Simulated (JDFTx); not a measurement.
# BN (F-43m) in JDFTx: further runs, part 2 of 2

JDFTx 1.7.0 (patched build). Earlier steps stand in the parts before.

## Step 4: Relaxation of the atoms, PBEsol (relaxed cell strained by -0.01 in Voigt component 1)

BN.in

```
lattice \
    0.0000000000     3.3744545992     3.3744545992 \
    3.4085399991     0.0000000000     3.4085399991 \
    3.4085399991     3.4085399991     0.0000000000
coords-type Lattice
ion N      0.2499999900     0.2499999900     0.2499999900 1
ion B      0.0000000000     0.0000000000     0.0000000000 1

ion-species pseudo/N.upf
ion-species pseudo/B.upf
elec-cutoff 42 336
elec-ex-corr gga-PBEsol
kpoint-folding 13 13 13
elec-smearing Fermi 0.0018374661
elec-n-bands 9
electronic-SCF nIterations 100 energyDiffThreshold 1e-10
electronic-minimize nIterations 30 energyDiffThreshold 1e-7
forces-output-coords Cartesian
ionic-minimize nIterations 20 energyDiffThreshold 1e-8 knormThreshold 2e-5

dump-name run.$VAR
dump End Ecomponents EigStats BandEigs Kpoints Forces Stress ElecDensity Dtot KEdensity
```

Potentials or basis: PseudoDojo-SR-PBEsol-0.4.1-standard.

The run is started by

```sh
> jdftx -c 1 -i BN.in -o BN.out
```

The program printed:

```text
*************** JDFTx 1.7.0 (patched build) ***************

Input parsed successfully to the following command list (including defaults):
[... the input with its defaults ...]

---------- Setting up symmetries ----------

Non-trivial transmission matrix:
[   1   0   0  ]
[  -1   1   0  ]
[   0   0   1  ]
with reduced lattice vectors:
[     -3.374455      3.374455      3.374455  ]
[      3.408540      0.000000      3.408540  ]
[      0.000000      3.408540      0.000000  ]

Found 16 point-group symmetries of the bravais lattice
Found 8 space-group symmetries with basis
Applied RMS atom displacement 5.88415e-08 bohrs to make symmetries exact.

---------- Initializing the Grid ----------
R =
[            0      3.37445      3.37445  ]
[      3.40854            0      3.40854  ]
[      3.40854      3.40854            0  ]
unit cell volume = 78.4098
G =
[  -0.930993   0.921683   0.921683  ]
[   0.930993  -0.921683   0.921683  ]
[   0.930993   0.921683  -0.921683  ]
Minimum fftbox size, Smin = [  40  40  40  ]
Chosen fftbox size, S = [  40  40  40  ]

---------- Initializing tighter grid for wavefunction operations ----------
R =
[            0      3.37445      3.37445  ]
[      3.40854            0      3.40854  ]
[      3.40854      3.40854            0  ]
unit cell volume = 78.4098
G =
[  -0.930993   0.921683   0.921683  ]
[   0.930993  -0.921683   0.921683  ]
[   0.930993   0.921683  -0.921683  ]
Minimum fftbox size, Smin = [  32  28  28  ]
Chosen fftbox size, S = [  32  32  32  ]

---------- Exchange Correlation functional ----------
Initalized PBEsol GGA exchange.
Initalized PBEsol GGA correlation.

---------- Setting up pseudopotentials ----------
Width of ionic core gaussian charges (only for fluid interactions / plotting) set to 0

Reading pseudopotential file 'pseudo/N.upf':
  'N' pseudopotential, 'PBESOL' functional
  Generated using ONCVPSP code by D. R. Hamann
  5 valence electrons, 2 orbitals, 4 projectors, 1001 radial grid points, with lMax = 1
    2S    l: 0   occupation:  2.0   eigenvalue: -0.678237
    2P    l: 1   occupation:  3.0   eigenvalue: -0.258576
  Core radius for overlap checks: 1.31 bohrs.

Reading pseudopotential file 'pseudo/B.upf':
  'B' pseudopotential, 'PBESOL' functional
  Generated using ONCVPSP code by D. R. Hamann
  3 valence electrons, 2 orbitals, 4 projectors, 1001 radial grid points, with lMax = 1
    2S    l: 0   occupation:  2.0   eigenvalue: -0.344017
    2P    l: 1   occupation:  1.0   eigenvalue: -0.130657
  Core radius for overlap checks: 1.18 bohrs.

Initialized 2 species with 2 total atoms.

Folded 1 k-points by 13x13x13 to 2197 k-points.

---------- Setting up k-points, bands, fillings ----------
Adding inversion symmetry to k-mesh for non-inversion-symmetric unit cell.
Reduced to 196 k-points under symmetry.
Computing the number of bands and number of electrons
Calculating initial fillings.
nElectrons:   8.000000   nBands: 9   nStates: 196

----- Setting up reduced wavefunction bases (one per k-point) -----
average nbasis = 1019.209 , ideal nbasis = 1019.385

---------- Setting up ewald sum ----------
Optimum gaussian width for ewald sums = 1.542918 bohr.
Real space sum over 1331 unit cells with max indices [  5  5  5  ]
Reciprocal space sum over 2197 terms with max indices [  6  6  6  ]

---------- Allocating electronic variables ----------
Initializing wave functions:  linear combination of atomic orbitals
Note: number of bands (9) exceeds available atomic orbitals (8)
N pseudo-atom occupations:   s ( 2 )  p ( 3 )
B pseudo-atom occupations:   s ( 2 )  p ( 1 )
	FillingsUpdate:  mu: +0.604869247  nElectrons: 8.000000
LCAOMinimize: Iter:   0  F: -12.8171977574725293  |grad|_K:  2.923e-03  alpha:  1.000e+00
	FillingsUpdate:  mu: +0.599029694  nElectrons: 8.000000
LCAOMinimize: Iter:   1  F: -12.8466451963471009  |grad|_K:  1.611e-04  alpha:  4.110e-01  linmin: -4.884e-01  cgtest:  6.575e-01
LCAOMinimize: Encountered beta<0, resetting CG.
[... 6 lines of inner loops ...]
LCAOMinimize: Iter:   4  F: -12.8468071142953910  |grad|_K:  3.107e-07  alpha:  5.257e-01  linmin:  3.380e-05  cgtest: -8.072e-05
	FillingsUpdate:  mu: +0.598349672  nElectrons: 8.000000
LCAOMinimize: Iter:   5  F: -12.8468071148854168  |grad|_K:  9.324e-09  alpha:  7.700e-01  linmin:  1.811e-03  cgtest: -4.162e-03
LCAOMinimize: Converged (|Delta F|<1.000000e-06 for 2 iters).

-------- Electronic minimization -----------
Will mix electronic density at each iteration.
	FillingsUpdate:  mu: +0.598349672  nElectrons: 8.000000
	FillingsUpdate:  mu: +0.527767265  nElectrons: 8.000000
SCF: Cycle:  0   F: -12.894788234323597   dF: -4.798e-02   |Residual|: 4.897e-02   |deigs|: 2.284e-01
	FillingsUpdate:  mu: +0.529222312  nElectrons: 8.000000
SCF: Cycle:  1   F: -12.895134119263574   dF: -3.459e-04   |Residual|: 2.468e-02   |deigs|: 1.175e-02
	FillingsUpdate:  mu: +0.531110035  nElectrons: 8.000000
SCF: Cycle:  2   F: -12.895198319120935   dF: -6.420e-05   |Residual|: 1.997e-03   |deigs|: 3.852e-03
	FillingsUpdate:  mu: +0.531271408  nElectrons: 8.000000
SCF: Cycle:  3   F: -12.895198880504131   dF: -5.614e-07   |Residual|: 9.876e-04   |deigs|: 3.073e-04
	FillingsUpdate:  mu: +0.531379187  nElectrons: 8.000000
SCF: Cycle:  4   F: -12.895198992457106   dF: -1.120e-07   |Residual|: 7.346e-05   |deigs|: 1.561e-04
	FillingsUpdate:  mu: +0.531383581  nElectrons: 8.000000
SCF: Cycle:  5   F: -12.895199003873270   dF: -1.142e-08   |Residual|: 2.789e-05   |deigs|: 1.324e-04
	FillingsUpdate:  mu: +0.531387120  nElectrons: 8.000000
SCF: Cycle:  6   F: -12.895199006690909   dF: -2.818e-09   |Residual|: 6.115e-06   |deigs|: 8.441e-05
	FillingsUpdate:  mu: +0.531387803  nElectrons: 8.000000
SCF: Cycle:  7   F: -12.895199007310207   dF: -6.193e-10   |Residual|: 2.751e-06   |deigs|: 7.109e-05
	FillingsUpdate:  mu: +0.531387642  nElectrons: 8.000000
SCF: Cycle:  8   F: -12.895199007454927   dF: -1.447e-10   |Residual|: 1.192e-06   |deigs|: 6.966e-05
	FillingsUpdate:  mu: +0.531387603  nElectrons: 8.000000
SCF: Cycle:  9   F: -12.895199007486497   dF: -3.157e-11   |Residual|: 3.400e-07   |deigs|: 7.378e-05
	FillingsUpdate:  mu: +0.531387591  nElectrons: 8.000000
SCF: Cycle: 10   F: -12.895199007494456   dF: -7.960e-12   |Residual|: 4.389e-07   |deigs|: 1.189e-04
SCF: Converged (|Delta E|<1.000000e-10 for 2 iters).

Setting wave functions to eigenvectors of Hamiltonian

# Stress tensor in Cartesian coordinates [Eh/a0^3]:
[ -0.000271975            0            0  ]
[            0 -6.47581e-05            0  ]
[            0            0 -6.47581e-05  ]

# Ionic positions in lattice coordinates:
ion N   0.249999995000000   0.249999995000000   0.249999995000000 1
ion B  -0.000000005000000  -0.000000005000000  -0.000000005000000 1

# Forces in Cartesian coordinates:
force N   0.000000000000000   0.000000000000000   0.000000000000000 1
force B   0.000000000000000  -0.000000000000000  -0.000000000000000 1

# Energy components:
   Eewald =      -13.2424518838426337
       EH =        1.7514033605444759
     Eloc =       -5.8752111002734351
      Enl =       -1.0845968560232357
      Exc =       -4.3460555134379648
 Exc_core =        0.4768941718965996
       KE =        9.4248188136417390
-------------------------------------
     Etot =      -12.8951990074944547
       TS =        0.0000000000000012
-------------------------------------
        F =      -12.8951990074944565

IonicMinimize: Iter:   0  F: -12.895199007494456  |grad|_K:  2.484e-37
IonicMinimize: Converged (|grad|_K<2.000000e-05).

#--- Lowdin population analysis ---
# oxidation-state N -0.316
# oxidation-state B +0.341

Dumping 'run.eigStats' ...
	eMin: -0.332132 at state 0 ( [ +0.000000 +0.000000 +0.000000 ] spin 0 )
	HOMO: +0.421057 at state 0 ( [ +0.000000 +0.000000 +0.000000 ] spin 0 )
	mu  : +0.531388
	LUMO: +0.577518 at state 47 ( [ +0.000000 +0.461538 +0.461538 ] spin 0 )
	eMax: +1.330251 at state 0 ( [ +0.000000 +0.000000 +0.000000 ] spin 0 )
	HOMO-LUMO gap: +0.156460
	Optical gap  : +0.323157 at state 0 ( [ +0.000000 +0.000000 +0.000000 ] spin 0 )
Done!
[note: mu as printed may lie anywhere between the filled and the empty levels]
```

It took 44 s on 1 thread of Intel Xeon Platinum 8488C (Sapphire Rapids), shared host; peak memory 0.12 GiB.

Results:

```yaml
Free_energy: -350.8962 eV
Pressure_after_relaxing: 3.9 GPa
Band_gap_on_the_k_mesh: 4.26 eV, indirect (least direct gap 8.79 eV)
Loewdin_charges: N -0.32; B +0.34 e
```

Final structure:
```
N B
1.0
     0.00000    1.80372    1.80372
     1.78568    0.00000    1.80372
     1.78568    1.80372    0.00000
N B
1 1
Direct
  0.25000 0.25000 0.25000
  0.00000 0.00000 0.00000
```

Levels at points of the mesh, in eV from the valence-band top:
```tsv
k point	band 1	band 2	band 3	band 4	band 5
(0.00, 0.00, 0.00)	-20.50	-0.10	-0.10	0.00	8.79
```

The maps below are laid out on the conventional cell.

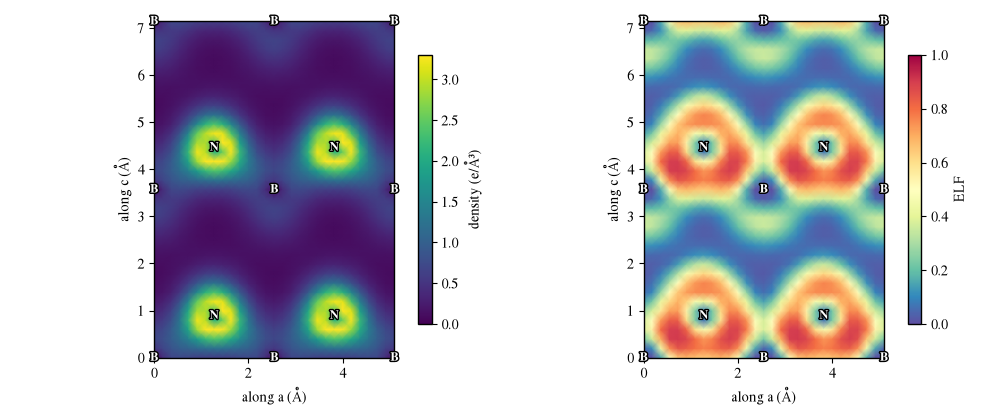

Density (left) and ELF (right) in the ac plane at y = 0.000 (fractional), which holds N and B. Only atoms in the plane are labelled. Both are smooth PAW fields of the valence electrons: close to the nuclei they are not physical.

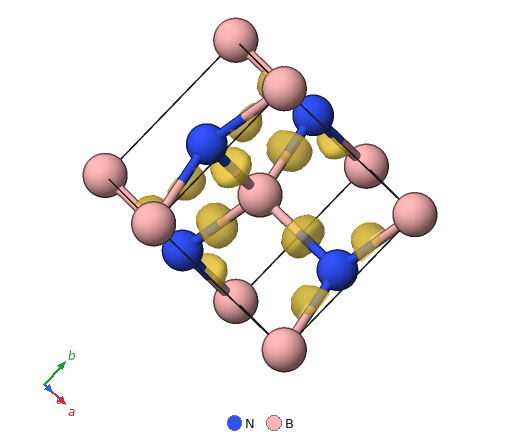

Surface of ELF = 0.85, just under the lower of the main maxima, in one cell; it is cut at the cell's faces.

Maxima of ELF: 0.91 on the N–B line, 0.7 Å from N.

Caveat: an odd mesh through Γ misses points on the zone boundary, where band edges often lie.

## Step 5: The runs side by side

```tsv
task	cell	gap on the mesh (eV)	pressure (GPa)
relaxation of cell and atoms	relaxed	4.43	0.0
relaxation of the atoms	atoms relaxed from: relaxed cell strained by 0.01 in Voigt component 1	4.32	-3.8
relaxation of the atoms	atoms relaxed from: relaxed cell strained by -0.01 in Voigt component 1	4.26	3.9
```

Alike in all rows: level PBEsol; potentials or basis PseudoDojo-SR-PBEsol-0.4.1-standard; no spin polarisation; k mesh 13 × 13 × 13; cutoff (eV) 1143; smearing fermi-dirac 0.05 eV.

Caveats: an odd mesh through Γ misses points on the zone boundary, where band edges often lie.

Absolute energies hang on the potentials; compare differences alone.
